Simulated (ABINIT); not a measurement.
## Optical-spectrum calculation of SmP (part 1 of 2)

System: SmP (2 atoms in the cell).
Method: Kohn-Sham DFT of a periodic cell, PBE, PseudoDojo NC SR PBE v0.4 lanthanides 3+ (4f in core; v0.4.1 standard for the other elements), spin-polarised (ABINIT 10.8.3).

The structure derives from an entry of the Crystallography Open Database.

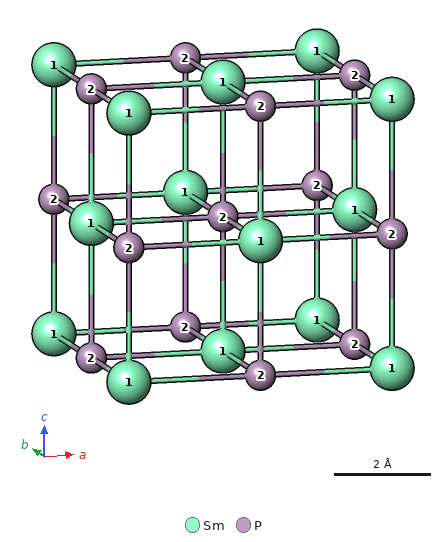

Figure 1. The structure (ball-and-stick view of the cell 4 times as large as that of the calculation, set on its symmetry axes, seen slightly off an axis; atoms are numbered from 1 in the order of the input). Near neighbours in the crystal (not all of them lie inside the picture): Sm has 6 P at 2.88 Å; P has 6 Sm at 2.88 Å.

### Key numbers

```tsv
quantity	value
outcome	converged
space group (tolerance 0.01 Å)	Fm-3m (225)
electrons treated	16
free energy	−1281.8383 eV
Fermi energy of the self-consistent step	6.346 eV
net moment of the cell	0.00 μB
pressure	1.27 GPa
largest force (length of the vector)	under 0.001 eV/Å
hardware	1 thread of Arm Neoverse V1, 24 GiB of memory available, shared host
wall time	2.4 min
peak memory	0.84 GiB
```

### Notes

Points of doubt noted for this run: cutoff too low for stress; no intraband term.

### The input
```
# Datasets
ndtset 3

# Pseudopotentials
pp_dirpath "./"
pseudos "Sm.upf, P.upf"

# Structure
acell 3*1.0 Angstrom
rprim
     0.0000000000     2.8800000000     2.8800000000
     2.8800000000     0.0000000000     2.8800000000
     2.8800000000     2.8800000000     0.0000000000
ntypat 2
znucl 62 15
natom 2
typat 1 2
xred
            0.0            0.0            0.0
            1/2            1/2            1/2

# Plane-wave basis
ecut 21.0

# k points
ngkpt 6 6 6
nshiftk 4
shiftk
     0.5000000000     0.5000000000     0.5000000000
     0.5000000000     0.0000000000     0.0000000000
     0.0000000000     0.5000000000     0.0000000000
     0.0000000000     0.0000000000     0.5000000000
istwfk *1

# Exchange and correlation
ixc 11

# Bands and occupations
occopt 3
tsmear 0.05 eV

# Spin
nsppol 2
spinat
     0.0000000000     0.0000000000     5.0000000000
     0.0000000000     0.0000000000     0.0000000000

# SCF cycle
nstep 80

# Output
iomode 3
prteig 0
prtebands 0

# Dataset 1: ground state
nband1 17
tolvrs1 1.0e-12
prtden1 1
prtwf1 0
kptopt1 1

# Dataset 2: empty bands at fixed density
iscf2 -3
getden2 1
nband2 18
nbdbuf2 4
tolwfr2 1.0e-12
nstep2 120
prtden2 0
kptopt2 1

# Dataset 3: wave functions and velocity matrix elements in the full zone
optdriver3 8
wfk_task3 "wfk_optics_fullbz"
getwfk3 2
nband3 14
kptopt3 1
prtevk3 1
inclvkb3 2
```

### File optic.abi
```
&FILES
 ddkfile_1 = 'runo_DS3_1_EVK.nc',
 ddkfile_2 = 'runo_DS3_2_EVK.nc',
 ddkfile_3 = 'runo_DS3_3_EVK.nc',
 wfkfile = 'runo_DS3_WFK.nc'
/
&PARAMETERS
 broadening = 0.007350,
 domega = 0.002,
 maxomega = 0.8,
 scissor = 0.000000,
 tolerance = 0.002
/
&COMPUTATIONS
 num_lin_comp = 1,
 lin_comp = 11,
 num_nonlin_comp = 0
/
```

Launched with:
```bash
abinit run.abi > log 2>&1
optic optic.abi > optic.log 2>&1
```

### Log
```
.Version 10.8.3 of ABINIT
 DATASET    1 : space group Fm -3 m (#225); Bravais cF (face-center cubic)
================================================================================
 Values of the parameters that define the memory need for DATASET  1.
     intxc =       0    ionmov =       0      iscf =       7    lmnmax =       7
     lnmax =       7     mgfft =      32  mpssoang =       4    mqgrid =    3001
     natom =       2  nloc_mem =       1    nspden =       2   nspinor =       1
    nsppol =       2      nsym =      48    n1xccc =    2501    ntypat =       2
    occopt =       3   xclevel =       2
       mpw =        1490          nfft =       32768          nkpt =          28
================================================================================
================================================================================

 DATASET    2 : space group Fm -3 m (#225); Bravais cF (face-center cubic)
================================================================================
 Values of the parameters that define the memory need for DATASET  2.
     intxc =       0    ionmov =       0      iscf =      -3    lmnmax =       7
     lnmax =       7     mgfft =      32  mpssoang =       4    mqgrid =    3001
     natom =       2  nloc_mem =       1    nspden =       2   nspinor =       1
    nsppol =       2      nsym =      48    n1xccc =    2501    ntypat =       2
    occopt =       3   xclevel =       2
       mpw =        1490          nfft =       32768          nkpt =          28
================================================================================
================================================================================

 DATASET    3 : space group Fm -3 m (#225); Bravais cF (face-center cubic)
================================================================================
 Values of the parameters that define the memory need for DATASET  3.
     intxc =       0    ionmov =       0      iscf =       7    lmnmax =       7
     lnmax =       7     mgfft =      32  mpssoang =       4    mqgrid =    3001
     natom =       2  nloc_mem =       1    nspden =       2   nspinor =       1
    nsppol =       2      nsym =      48    n1xccc =    2501    ntypat =       2
    occopt =       3   xclevel =       2
       mpw =        1490          nfft =       32768          nkpt =          28
================================================================================
================================================================================

--------------------------------------------------------------------------------
------------- Echo of variables that govern the present computation ------------
--------------------------------------------------------------------------------
 -outvars: echo values of preprocessed input variables --------
            acell      1.8897261259E+00  1.8897261259E+00  1.8897261259E+00 Bohr
              amu      1.50360000E+02  3.09737620E+01
             ecut      2.10000000E+01 Hartree
           getden1          0
           getden2          1
           getden3          0
           getwfk1          0
           getwfk2          0
           getwfk3          2
             iscf1          7
             iscf2         -3
             iscf3          7
              ixc          11
           jdtset        1    2    3
         kptrlatt        6   -6    6     -6    6    6     -6   -6    6
          kptrlen      6.53089349E+01
            natom           2
            nband1         17
            nband2         18
            nband3         14
           nbdbuf1          0
           nbdbuf2          4
           nbdbuf3          0
           ndtset           3
            ngfft          32      32      32
             nkpt          28
           nspden           2
           nsppol           2
            nstep1         80
            nstep2        120
            nstep3         80
             nsym          48
           ntypat           2
           occopt           3
        optdriver1          0
        optdriver2          0
        optdriver3          8
           prtden1          1
           prtden2          0
           prtden3          1
        prtebands           0
           prteig           0
           prtevk1          0
           prtevk2          0
           prtevk3          1
            prtwf1          0
            prtwf2          1
            prtwf3          1
            rprim      0.0000000000E+00  2.8800000000E+00  2.8800000000E+00
                       2.8800000000E+00  0.0000000000E+00  2.8800000000E+00
                       2.8800000000E+00  2.8800000000E+00  0.0000000000E+00
           shiftk      5.00000000E-01  5.00000000E-01  5.00000000E-01
          spgroup         225
           spinat      0.0000000000E+00  0.0000000000E+00  5.0000000000E+00
                       0.0000000000E+00  0.0000000000E+00  0.0000000000E+00
           tolvrs1     1.00000000E-12
           tolvrs2     0.00000000E+00
           tolvrs3     0.00000000E+00
           tolwfr1     0.00000000E+00
           tolwfr2     1.00000000E-12
           tolwfr3     0.00000000E+00
           tsmear      1.83746611E-03 Hartree
            typat      1  2
         wfk_task1          0
         wfk_task2          0
         wfk_task3          7
           xangst      0.0000000000E+00  0.0000000000E+00  0.0000000000E+00
                       2.8800000000E+00  2.8800000000E+00  2.8800000000E+00
            xcart      0.0000000000E+00  0.0000000000E+00  0.0000000000E+00
                       5.4424112426E+00  5.4424112426E+00  5.4424112426E+00
             xred      0.0000000000E+00  0.0000000000E+00  0.0000000000E+00
                       5.0000000000E-01  5.0000000000E-01  5.0000000000E-01
            znucl       62.00000   15.00000

================================================================================

 chkinp: Checking input parameters for consistency, jdtset=   1.

 chkinp: Checking input parameters for consistency, jdtset=   2.

 chkinp: Checking input parameters for consistency, jdtset=   3.

================================================================================
== DATASET  1 ==================================================================

--- !DatasetInfo
iteration_state: {dtset: 1, }
dimensions: {natom: 2, nkpt: 28, mband: 17, nsppol: 2, nspinor: 1, nspden: 2, mpw: 1490, }
cutoff_energies: {ecut:  21.0, pawecutdg:  -1.0, }
electrons: {nelect:   1.60000000E+01, charge:   0.00000000E+00, occopt:   3.00000000E+00, tsmear:   1.83746611E-03, }
meta: {optdriver: 0, ionmov: 0, optcell: 0, iscf: 7, paral_kgb: 0, }
...

 Exchange-correlation functional for the present dataset will be:
  GGA: Perdew-Burke-Ernzerhof functional - ixc=11
  J.P.Perdew, K.Burke, M.Ernzerhof, PRL 77, 3865 (1996)

 Real(R)+Recip(G) space primitive vectors, cartesian coordinates (Bohr,Bohr^-1):
 R(1)=  0.0000000  5.4424112  5.4424112  G(1)= -0.0918710  0.0918710  0.0918710
 R(2)=  5.4424112  0.0000000  5.4424112  G(2)=  0.0918710 -0.0918710  0.0918710
 R(3)=  5.4424112  5.4424112  0.0000000  G(3)=  0.0918710  0.0918710 -0.0918710
 Unit cell volume ucvol=  3.2240670E+02 bohr^3
 Angles (23,13,12)=  6.00000000E+01  6.00000000E+01  6.00000000E+01 degrees

 getcut: wavevector=  0.0000  0.0000  0.0000  ngfft=  32  32  32
         ecut(hartree)=     21.000   => boxcut(ratio)=   2.01544

--- Pseudopotential description ------------------------------------------------
- pspini: atom type   1  psp file is ./Sm.upf
  62.00000  11.00000  180302                  znucl, zion, pspdat
12 -101130 3 -1 1728                          pspcod,pspxc,lmax,lloc,mmax
     nproj     2     2     2     1

- pspini: atom type   2  psp file is ./P.upf
  15.00000   5.00000  171031                  znucl, zion, pspdat
12 -101130 2 -1 1298                          pspcod,pspxc,lmax,lloc,mmax
     nproj     2     2     2     0

   6.62824549E+02                                ecore*ucvol(ha*bohr**3)
--------------------------------------------------------------------------------

================================================================================

--- !BeginCycle
iteration_state: {dtset: 1, }
solver: {iscf: 7, nstep: 80, nline: 4, wfoptalg: 0, }
tolerances: {tolvrs: 1.00E-12, }
...

     iter   Etot(hartree)      deltaE(h)  residm     vres2   difmagsph maxmagsph
 ETOT  1  -47.064913430302    -4.706E+01 4.309E-02 2.135E+02 1.363E-01 1.363E-01
 ETOT  2  -47.100352920117    -3.544E-02 1.180E-02 3.554E+01 4.466E-02 1.301E-01
 ETOT  3  -47.105840929052    -5.488E-03 2.084E-03 2.638E+00 3.552E-02 9.455E-02
 ETOT  4  -47.106426529344    -5.856E-04 2.033E-03 4.527E-01 3.188E-02 6.267E-02
 ETOT  5  -47.106658279273    -2.317E-04 2.169E-03 5.127E-02 4.062E-02 2.205E-02
 ETOT  6  -47.106685728419    -2.745E-05 8.219E-04 6.291E-03 1.632E-02 5.732E-03
 ETOT  7  -47.106687993042    -2.265E-06 5.811E-04 3.660E-04 4.840E-03 8.917E-04
 ETOT  8  -47.106688072257    -7.922E-08 1.621E-04 7.980E-06 9.202E-04 2.852E-05
 ETOT  9  -47.106688073139    -8.817E-10 9.558E-05 8.363E-08 1.544E-05 1.992E-05
 ETOT 10  -47.106688073170    -3.080E-11 4.454E-05 1.689E-09 1.806E-05 1.858E-06
 ETOT 11  -47.106688073169     4.334E-13 2.558E-05 4.938E-11 1.735E-06 1.229E-07
 ETOT 12  -47.106688073169    -2.132E-13 1.516E-05 5.812E-12 1.242E-07 0.000E+00
 ETOT 13  -47.106688073169     4.903E-13 8.672E-06 9.141E-14 1.257E-08 1.386E-08

 At SCF step   13       vres2   =  9.14E-14 < tolvrs=  1.00E-12 =>converged.

 Cartesian components of stress tensor (hartree/bohr^3)
  sigma(1 1)= -4.32724572E-05  sigma(3 2)=  0.00000000E+00
  sigma(2 2)= -4.32724572E-05  sigma(3 1)=  0.00000000E+00
  sigma(3 3)= -4.32724572E-05  sigma(2 1)=  0.00000000E+00

--- !ResultsGS
iteration_state: {dtset: 1, }
comment   : Summary of ground state results
lattice_vectors:
- [  0.0000000,   5.4424112,   5.4424112, ]
- [  5.4424112,   0.0000000,   5.4424112, ]
- [  5.4424112,   5.4424112,   0.0000000, ]
lattice_lengths: [   7.69673,    7.69673,    7.69673, ]
lattice_angles: [ 60.000,  60.000,  60.000, ] # degrees, (23, 13, 12)
lattice_volume:   3.2240670E+02
convergence: {deltae:  4.903E-13, res2:  9.141E-14, residm:  8.672E-06, diffor: null, }
etotal    :  -4.71066881E+01
entropy   :   0.00000000E+00
fermie    :   2.33214742E-01
cartesian_stress_tensor: # hartree/bohr^3
- [ -4.32724572E-05,   0.00000000E+00,   0.00000000E+00, ]
- [  0.00000000E+00,  -4.32724572E-05,   0.00000000E+00, ]
- [  0.00000000E+00,   0.00000000E+00,  -4.32724572E-05, ]
pressure_GPa:   1.2731E+00
xred      :
- [  0.0000E+00,   0.0000E+00,   0.0000E+00, Sm]
- [  5.0000E-01,   5.0000E-01,   5.0000E-01,  P]
cartesian_forces: # hartree/bohr
- [ -0.00000000E+00,  -0.00000000E+00,  -0.00000000E+00, ]
- [ -0.00000000E+00,  -0.00000000E+00,  -0.00000000E+00, ]
force_length_stats: {min:   0.00000000E+00, max:   0.00000000E+00, mean:   0.00000000E+00, }
...

 Integrated electronic and magnetization densities in atomic spheres:
```
